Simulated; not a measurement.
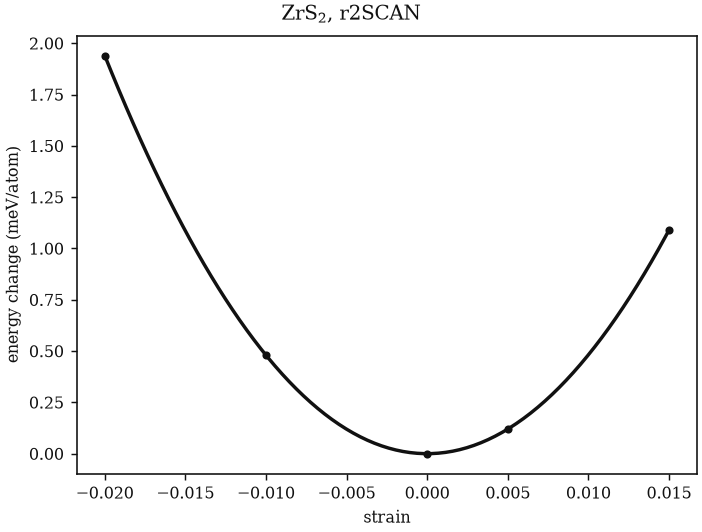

The figure shows the energy change against strain for ZrS₂, space group P-3m1 (No. 164).

Structure:
```xyz
3
Lattice="3.6300 0.0000 0.0000 -1.8150 3.1437 0.0000 0.0000 0.0000 5.8500" Properties=species:S:1:pos:R:3 pbc="T T T"
Zr    0.0000    0.0000    0.0000
S     0.0000    2.0958    1.4578
S     1.8150    1.0479    4.3922
```

How it was computed, with an electronic-structure code: homogeneous strain of a crystal along one Voigt pattern with engineering shear, fractional coordinates fixed, by plane-wave density functional theory with PAW datasets, free energies less that of the undisturbed cell; scalar-relativistic. Level: r2SCAN, no spin polarisation.

| setting | value |
| --- | --- |
| wave cutoff | 500 eV |
| k mesh | 9×9×6 |
| occupations | Gaussian |
| smearing width | 0.05 eV |
| k shift | (0, 0, 0) (mesh steps) |
| start | as given |
| strain pattern | (0, 0, 0, 0, 0, 1) (xx yy zz yz xz xy with engineering shear) |

Where does the curve of the energy change have its lowest point?

Answer. The lowest computed point is at strain 0.000 (0.00 meV/atom), and no other minimum shows.

Note: odd k mesh can miss points on the zone edge; reference crystal is not relaxed.

Cost: 5 of the runs behind this (r2SCAN single point; inputs of 3 atoms) needed 32 to 38 s of wall time each (median 38 s), on one thread of Intel Xeon at 2.5 GHz (Skylake/Cascade Lake), where recorded. Some hosts were shared, so the times are rough. The program was a development build.
